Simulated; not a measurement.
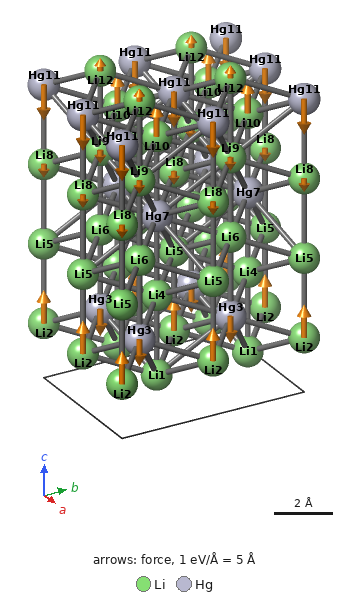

Starting geometry of a slab of composition Li₃Hg (cut from the Fm-3m phase) with the computed forces as orange arrows. Style: ball-and-stick. Shown: the 2 × 2 repeat of the cell, outlined in the plane, without the vacuum, slightly off an axis.

The slab is the (1 1 1) face of Li3Hg.

All numbers below come from DFT PBE, scalar-relativistic, plane waves, PAW. (plane-wave cutoff 420 eV; k-point mesh 9 × 9 × 1; occupations gaussian; smearing width 0.1 eV; no spin polarisation; dipole correction; atoms relaxed in a fixed cell; force threshold 0.02 eV/Å; at most 60 steps)

Q: Is this structure relaxed? If not, where do the atoms go?

A: It isn't relaxed: the largest force vector, on Hg11, is 0.26 eV/Å. The atoms end up moving mostly along the starting forces (cosine between the two patterns 0.92). After 2 geometry steps the energy has fallen by 81.4 meV per cell of the calculation. Largest force component: 0.26 eV/Å at the start, 0.018 eV/Å at the end. The largest move relative to the layer's centre is that of Li2, 0.20 Å along the normal (+c). By element the largest moves are Li 0.20 Å, Hg 0.18 Å. The lattice vectors keep their values. Near-neighbour distances that change, for instance: Li5–Li8 2.833 → 2.680 Å, Li2–Li5 2.833 → 2.704 Å, Hg7–Li10 2.833 → 2.947 Å, Li1–Hg3 3.271 → 3.169 Å. Bond angles that change, for instance: Hg11–Li12–Hg11 109.5° → 105.9°, Li9–Li12–Hg11 70.5° → 67.2°, Li2–Li1–Li2 109.5° → 107.1°.

Cost: the PBE relaxation behind this (12 atoms in its input) needed 77 s on 2 threads of AMD EPYC 7R43 (Zen 3), with a peak memory of 0.83 GiB. Launch command: `dft run input.yaml --threads 2 --pin off --max-ram 5632MiB --backend cpu --events-out ev --progress --plain --runs-dir out`. The host was shared, and the program was a development build.
